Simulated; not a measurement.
# WTeSe: single-point calculation (part 1 of 2)

System: WTeSe (42 atoms in the cell).
Method: DFT PBE+D3(BJ), scalar-relativistic, plane waves, PAW, no spin polarisation.

The structure derives from a Materials Project entry. It belongs to a series of runs on one base structure; here: the perfect crystal in a cell of 42 atoms. Figures and captions count atoms from 1; the log counts them from 0 in places.

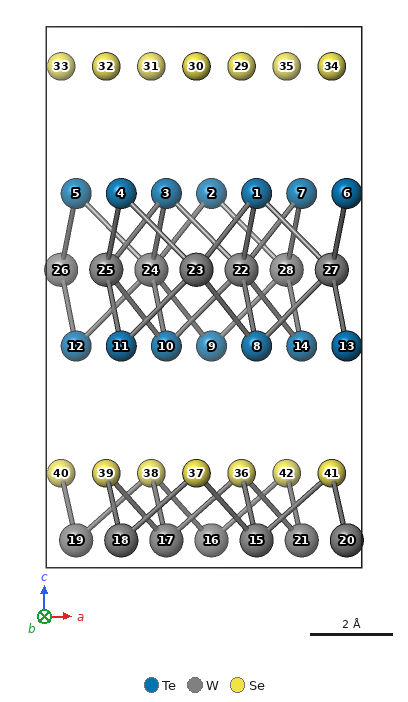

Fig. 1: The structure (ball-and-stick view of the cell of the calculation, along the b axis; atoms are numbered from 1 in the order of the input). An atom can appear more than once, as a periodic image. Near neighbours in the periodic cell (some may lie outside the picture): Te has 3 W at 2.71 Å; W has 6 Se at 2.56 Å; W has 6 Te at 2.71 Å; Se has 3 W at 2.56 Å.

**Input**
```yaml
crystal:
  lattice:
    - [-8.4618644872, -2.9312758438, 0.0]
    - [6.7694915898, -5.8625516874, 0.0]
    - [0.0, 0.0, 13.286358343]
  atoms:
    - { symbol: Te, position: [0.6666666667, 0.3333333333, 0.6920210782] }
    - { symbol: Te, position: [0.5238095238, 0.9047619048, 0.6920210782] }
    - { symbol: Te, position: [0.380952381, 0.4761904762, 0.6920210782] }
    - { symbol: Te, position: [0.2380952381, 0.0476190476, 0.6920210782] }
    - { symbol: Te, position: [0.0952380952, 0.619047619, 0.6920210782] }
    - { symbol: Te, position: [0.9523809524, 0.1904761905, 0.6920210782] }
    - { symbol: Te, position: [0.8095238095, 0.7619047619, 0.6920210782] }
    - { symbol: Te, position: [0.6666666667, 0.3333333333, 0.4099763781] }
    - { symbol: Te, position: [0.5238095238, 0.9047619048, 0.4099763781] }
    - { symbol: Te, position: [0.380952381, 0.4761904762, 0.4099763781] }
    - { symbol: Te, position: [0.2380952381, 0.0476190476, 0.4099763781] }
    - { symbol: Te, position: [0.0952380952, 0.619047619, 0.4099763781] }
    - { symbol: Te, position: [0.9523809524, 0.1904761905, 0.4099763781] }
    - { symbol: Te, position: [0.8095238095, 0.7619047619, 0.4099763781] }
    - { symbol: W, position: [0.6666666667, 0.3333333333, 0.0508692336] }
    - { symbol: W, position: [0.5238095238, 0.9047619048, 0.0508692336] }
    - { symbol: W, position: [0.380952381, 0.4761904762, 0.0508692336] }
    - { symbol: W, position: [0.2380952381, 0.0476190476, 0.0508692336] }
    - { symbol: W, position: [0.0952380952, 0.619047619, 0.0508692336] }
    - { symbol: W, position: [0.9523809524, 0.1904761905, 0.0508692336] }
    - { symbol: W, position: [0.8095238095, 0.7619047619, 0.0508692336] }
    - { symbol: W, position: [0.619047619, 0.5238095238, 0.5510002649] }
    - { symbol: W, position: [0.4761904762, 0.0952380952, 0.5510002649] }
    - { symbol: W, position: [0.3333333333, 0.6666666667, 0.5510002649] }
    - { symbol: W, position: [0.1904761905, 0.2380952381, 0.5510002649] }
    - { symbol: W, position: [0.0476190476, 0.8095238095, 0.5510002649] }
    - { symbol: W, position: [0.9047619048, 0.380952381, 0.5510002649] }
    - { symbol: W, position: [0.7619047619, 0.9523809524, 0.5510002649] }
    - { symbol: Se, position: [0.619047619, 0.5238095238, 0.9269290726] }
    - { symbol: Se, position: [0.4761904762, 0.0952380952, 0.9269290726] }
    - { symbol: Se, position: [0.3333333333, 0.6666666667, 0.9269290726] }
    - { symbol: Se, position: [0.1904761905, 0.2380952381, 0.9269290726] }
    - { symbol: Se, position: [0.0476190476, 0.8095238095, 0.9269290726] }
    - { symbol: Se, position: [0.9047619048, 0.380952381, 0.9269290726] }
    - { symbol: Se, position: [0.7619047619, 0.9523809524, 0.9269290726] }
    - { symbol: Se, position: [0.619047619, 0.5238095238, 0.1748079726] }
    - { symbol: Se, position: [0.4761904762, 0.0952380952, 0.1748079726] }
    - { symbol: Se, position: [0.3333333333, 0.6666666667, 0.1748079726] }
    - { symbol: Se, position: [0.1904761905, 0.2380952381, 0.1748079726] }
    - { symbol: Se, position: [0.0476190476, 0.8095238095, 0.1748079726] }
    - { symbol: Se, position: [0.9047619048, 0.380952381, 0.1748079726] }
    - { symbol: Se, position: [0.7619047619, 0.9523809524, 0.1748079726] }
basis:
  ecutwfc: 420
  xc_grid: 2
kpoints:
  mp_grid: { grid: [2, 2, 2], shift: [0.0, 0.0, 0.0] }
hamiltonian:
  xc: pbe
  dispersion: d3bj
scf:
  occupations: { method: gaussian, width: 0.01 }
output:
  forces: true
  stress: true
  eigenvalues: true
  write_density: true
  write_potential: true
  elf: true
  volumetric_format: npy
```

Hardware: 4 threads of AMD EPYC (Zen 3), 16 GiB of memory available, shared host.

Command:
```bash
dft run input.yaml --threads 4 --pin off --max-ram 8192MiB --backend cpu --events-out ev --progress --plain --runs-dir out
```

**What the program printed**
```
Engine: dft, x86_64-unknown-linux-gnu
Pseudopotentials: kind: paw
Pseudopotential: Te, paw, valence charge 16, recommended cutoff 420 eV (normal), Te.paw
Pseudopotential: W, paw, valence charge 14, recommended cutoff 420 eV (normal), W.paw
Pseudopotential: Se, paw, valence charge 16, recommended cutoff 420 eV (normal), Se.paw
Functional definition: PBE
  parameter kappa = 0.804
  parameter beta = 0.06672455060314922
  exchange = pbe_x(kappa = kappa, mu = beta*pi^2/3)
  correlation = pbe_c(beta = beta)
Crystal: 42 atoms, lattice volume = 922.756 Å³
Basis set: ecut = 420 eV, 17991 PW (Γ), exchange–correlation on 120×120×180 points (8 copies of the dense FFT grid, shifted against one another)
Bands: 387, of which v1, the nominal top of the filled ones, is band 322 counted from 1 (321 counted from 0)
Symmetry: 21 space group operations
Space group: P3m1 (ITA 156), of the structure as read, at distance tolerance 9.7e-5 Å
k-points: 4 of 8
Non-local potential: Te, projectors of the file, l = 0: 2, l = 1: 2, l = 2: 2, l = 3: 2
Non-local potential: W, projectors of the file, l = 0: 3, l = 1: 2, l = 2: 2, l = 3: 1
Non-local potential: Se, projectors of the file, l = 0: 2, l = 1: 2, l = 2: 3, l = 3: 1
PAW form: soft (Blöchl's): semilocal exchange-correlation on the pseudo side does not see the compensation charge
PAW one-centre angular grid: Te, 590 points (default); XC on 64 Gauss nodes
PAW one-centre angular grid: W, 590 points (default); XC on 64 Gauss nodes
PAW one-centre angular grid: Se, 590 points (default); XC on 64 Gauss nodes
Initial density: superposition of atomic densities (neutral atoms: chi_scale 0, normalization atom), corrected by the library's trained network
Initial wavefunctions: pseudopotential atomic-orbital guess
Functional: x = pbe(κ = 0.804, μ = 0.2195149727645171), c = pbe(β = 0.06672455060314922)
SCF iter   1: F=—  HF=-319706.428002 eV  |F-HF|=—  |Δ(HF+E_count)|=         —  Δρ=4.95e-3  dr2=1.22e0  ethr=1.77e-3  ⟨swp⟩=6.0  Hψ=6286  notcnv=0  defer=2
preconditioner: auto → Resta (q_TF=auto, 2.570 Å⁻¹)  ε∞=6.7  [insulator: Δε(μ)=0.838 eV  Ē_g=8.152 eV  σ=0.010 eV  W_gap=1.00  n_scr=262 (ndim 8)  ℏωp=19.4 eV  f_vac=0.021  D(μ)=0.00/eV (n_scr^D=0)  ε∞_Penn≈6.7]
SCF iter   2: F=—  HF=-319706.335105 eV  |F-HF|=—  |Δ(HF+E_count)|=   9.29e-2  Δρ=3.20e-3  dr2=2.71e-1  ethr=1.89e-4  ⟨swp⟩=2.0  Hψ=1809  notcnv=0  defer=209
SCF iter   3: F=—  HF=-319706.300442 eV  |F-HF|=—  |Δ(HF+E_count)|=   3.47e-2  Δρ=1.38e-3  dr2=1.17e-1  ethr=4.20e-5  ⟨swp⟩=3.0  Hψ=1767  notcnv=0  defer=232
SCF iter   4: F=—  HF=-319706.285325 eV  |F-HF|=—  |Δ(HF+E_count)|=   1.51e-2  Δρ=5.21e-4  dr2=5.25e-3  ethr=1.82e-5  ⟨swp⟩=2.5  Hψ=1692  notcnv=0  defer=232
SCF iter   5: F=—  HF=-319706.284632 eV  |F-HF|=—  |Δ(HF+E_count)|=   6.93e-4  Δρ=2.48e-4  dr2=1.00e-3  ethr=8.16e-7  ⟨swp⟩=2.0  Hψ=2818  notcnv=0  defer=232
SCF iter   6: F=—  HF=-319706.284622 eV  |F-HF|=—  |Δ(HF+E_count)|=   1.07e-5  Δρ=7.98e-5  dr2=8.33e-5  ethr=1.56e-7  ⟨swp⟩=2.0  Hψ=2284  notcnv=0  defer=232
SCF iter   7: F=—  HF=-319706.285175 eV  |F-HF|=—  |Δ(HF+E_count)|=   5.54e-4  Δρ=3.62e-5  dr2=2.50e-5  ethr=1.29e-8  ⟨swp⟩=2.0  Hψ=2548  notcnv=0  defer=232
SCF iter   8: F=—  HF=-319706.285176 eV  |F-HF|=—  |Δ(HF+E_count)|=   1.05e-6  Δρ=1.11e-5  dr2=1.45e-6  ethr=3.88e-9  ⟨swp⟩=2.0  Hψ=2548  notcnv=0  defer=232
SCF iter   9: F=—  HF=-319706.285178 eV  |F-HF|=—  |Δ(HF+E_count)|=   1.34e-6  Δρ=3.96e-6  dr2=1.55e-7  ethr=2.24e-10  ⟨swp⟩=2.0  Hψ=1820  notcnv=0  defer=232
SCF iter  10: F=-319706.285178 eV  HF=-319706.285178 eV  |F-HF|=3.73e-9  |Δ(HF+E_count)|=   2.15e-7  Δρ=9.62e-7  dr2=1.06e-8  ethr=1.55e-11  ⟨swp⟩=14.8  Hψ=11524  notcnv=0
SCF 1 converged in 10 iterations: F = -319706.285178 eV  dr2 = 1.06e-8
  greatest PAW one-centre occupation: 1.000 electrons in one spin orbital (limit 2), on the Se atom at site 34 (counted from 0), in its partial waves of l = 2
```

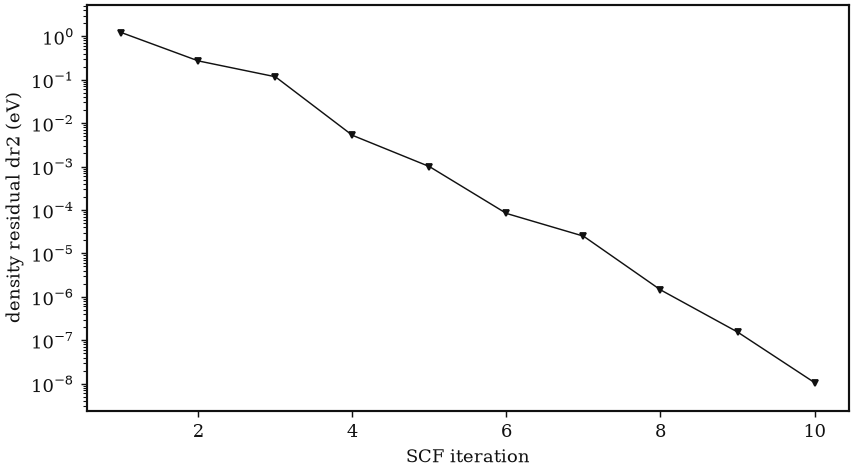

Fig. 2: Convergence of the self-consistent field: density residual dr2 against the SCF iteration. The residual falls at every step.

```
SCF converged after 10 iterations
Free energy (F): -319706.285178 eV
Harris-Foulkes:  -319706.285178 eV  (|F-HF|=3.73e-9)
Internal energy: -319706.285178 eV  (E = F + TS)
E sigma→0 (E₀):  -319706.285178 eV
Fermi energy:    13.989389 eV
--- Per-component energies (eV) ---
  E_band       = -9774.847190
  E_kinetic    = 10529.635817
  E_local      = -62395.939140  (includes V_loc(G=0)·N_el)
  E_nonlocal   = -12654.761894
  E_hartree    = 32486.118861
  E_xc         = -6952.688309
  E_vxc        = -6199.583204  (∫ρ·V_xc dr)
  E_paw        = -211919.928746  (= ΣΔE_a)
  E_vpaw       = -4026.428201  (= ΣTr[D̂ρ^β])
  E_aug_tail   = -0.011662  (compensation charges beyond the density's cutoff)
  E_ewald      = -68777.114846
  E_disp       = -21.595258  (pairwise vdW)
  E_smearing   = -0.000000  (= −TS)
  E_closure    = 0.000000  (closes the sum)
  Σ components = -319706.285178   (vs F -319706.285178, Δ=0.00e0)
--- Forces (eV/Å), atoms counted from 1 ---
  atom   1  Te     0.00000000     0.00000000    -0.00174371
  atom   2  Te     0.00000000     0.00000000    -0.00174371
  atom   3  Te     0.00000000     0.00000000    -0.00174371
  atom   4  Te     0.00000000     0.00000000    -0.00174371
  atom   5  Te     0.00000000     0.00000000    -0.00174371
  atom   6  Te     0.00000000    -0.00000000    -0.00174371
  atom   7  Te     0.00000000     0.00000000    -0.00174371
  atom   8  Te     0.00000000     0.00000000     0.00035875
  atom   9  Te     0.00000000    -0.00000000     0.00035875
  atom  10  Te     0.00000000     0.00000000     0.00035875
  atom  11  Te     0.00000000     0.00000000     0.00035875
  atom  12  Te     0.00000000    -0.00000000     0.00035875
  atom  13  Te     0.00000000    -0.00000000     0.00035875
  atom  14  Te     0.00000000    -0.00000000     0.00035875
  atom  15  W     -0.00000000    -0.00000000     0.00042635
  atom  16  W     -0.00000000    -0.00000000     0.00042635
  atom  17  W     -0.00000000    -0.00000000     0.00042635
  atom  18  W     -0.00000000    -0.00000000     0.00042635
  atom  19  W     -0.00000000     0.00000000     0.00042635
  atom  20  W     -0.00000000     0.00000000     0.00042635
  atom  21  W     -0.00000000     0.00000000     0.00042635
  atom  22  W      0.00000000     0.00000000    -0.00091868
  atom  23  W      0.00000000     0.00000000    -0.00091868
  atom  24  W      0.00000000     0.00000000    -0.00091868
  atom  25  W     -0.00000000     0.00000000    -0.00091868
  atom  26  W     -0.00000000     0.00000000    -0.00091868
  atom  27  W     -0.00000000     0.00000000    -0.00091868
  atom  28  W      0.00000000     0.00000000    -0.00091868
  atom  29  Se    -0.00000000    -0.00000000    -0.00495698
  atom  30  Se    -0.00000000    -0.00000000    -0.00495698
  atom  31  Se    -0.00000000    -0.00000000    -0.00495698
  atom  32  Se    -0.00000000    -0.00000000    -0.00495698
  atom  33  Se    -0.00000000     0.00000000    -0.00495698
  atom  34  Se    -0.00000000     0.00000000    -0.00495698
  atom  35  Se    -0.00000000    -0.00000000    -0.00495698
  atom  36  Se    -0.00000000     0.00000000     0.00683442
  atom  37  Se    -0.00000000     0.00000000     0.00683442
  atom  38  Se    -0.00000000     0.00000000     0.00683442
  atom  39  Se    -0.00000000    -0.00000000     0.00683442
  atom  40  Se    -0.00000000     0.00000000     0.00683442
  atom  41  Se    -0.00000000    -0.00000000     0.00683442
  atom  42  Se    -0.00000000    -0.00000000     0.00683442
  max |Σ_I F_I| component: 1.03e-6 eV/Å
--- Stress (GPa, compression-positive) ---
        0.066196       0.000000      -0.000000
       -0.000000       0.066196       0.000000
       -0.000000       0.000000      -0.067661
  P = ⅓ Tr σ = 0.0216 GPa (0.216 kbar)
--- Band table (eV) ---
  k-point 0: bands = ["-61.0531", "-61.0473", "-61.0473", "-61.0473", "-61.0473", "-61.0473", "-61.0473", "-60.1739", "-60.1682", "-60.1682", ... 177 levels left out ..., "-23.0607", "-23.0607", "-23.0607", "-23.0582", "-23.0582", "-23.0582", "-23.0582", "-23.0582", "-23.0582", "-1.6392", "-0.4141", "-0.1835", "-0.1835", "-0.1835", "-0.1835", "-0.1835", "-0.1835", "-0.0020", "0.3111", "0.3111", "0.3111", "0.3111", "0.3111", "0.3111", "1.1013", "2.0795", "2.0795", "2.0795", "2.0795",
      "2.0795", "2.0795", "2.4978", "2.4978", "2.4978", "2.4978", "2.4978", "2.4978", "6.4727", "7.5204", "7.5204", "7.5204", "7.5204", "7.5204", "7.5204", "7.9533", "8.2647", "8.2647", "8.2647", "8.2647", "8.2647", "8.2647", "8.4834", "8.4834", "8.4834", "8.4834", "8.4834", "8.4834", "8.6380", "8.6380", "8.6380", "8.6380", "8.6380", "8.6380", "8.9890", "8.9890", "8.9890", "8.9890", "8.9890", "8.9890",
      "9.6868", "9.6868", "9.6868", "9.6868", "9.6868", "9.6868", "9.7794", "9.8041", "9.8041", "9.8041", "9.8041", "9.8041", "9.8041", "10.4638", "10.4638", "10.6004", "10.6004", "10.6004", "10.6004", "10.6004", "10.6004", "10.6085", "10.6085", "10.6085", "10.6085", "10.6085", "10.6085", "11.3690", "11.3690", "11.3690", "11.3690", "11.3690", "11.3690", "11.4005", "11.4005", "11.4005", "11.4005", "11.4005", "11.4005", "11.5530",
      "11.5530", "11.9148", "11.9148", "11.9148", "11.9148", "11.9148", "11.9148", "12.0350", "12.0350", "12.2359", "12.2359", "12.2359", "12.2359", "12.2359", "12.2359", "12.2656", "12.7629", "13.0055", "13.0055", "13.1549", "13.1549", "13.1549", "13.1549", "13.1549", "13.1549", "13.4610", "14.5180", "14.5180", "14.5180", "14.5180", "14.5180", "14.5180", "15.2489", "15.2489", "15.2489", "15.2489", "15.2489", "15.2489", "15.5411", "15.5411",
      "15.5411", "15.5411", "15.5411", "15.5411", "15.5906", "15.5906", "15.5906", "15.5906", "15.5906", "15.5906", "15.6933", "15.6933", "15.8916", "15.8916", "16.0100", "16.0100", "16.0100", "16.0100", "16.0100", "16.0100", "16.4944", "16.4944", "16.4944", "16.4944", "16.4944", "16.4944", "16.9260", "16.9260", "16.9260", "16.9260", "16.9260", "16.9260", "17.1490", "17.1490", "17.3923", "17.3923", "17.5919", "18.1312", "18.1312", "18.1312",
      "18.1312", "18.1312", "18.1312", "18.2078", "18.2078", "18.2078", "18.2078", "18.2078", "18.2078", "19.6613", "19.6613"]
```

The PBE+D3(BJ) single point behind this (42 atoms in its input) took 57 s (wall time) on 4 threads of AMD EPYC 7R43 (Zen 3). The machine was shared, and the program was a development build.
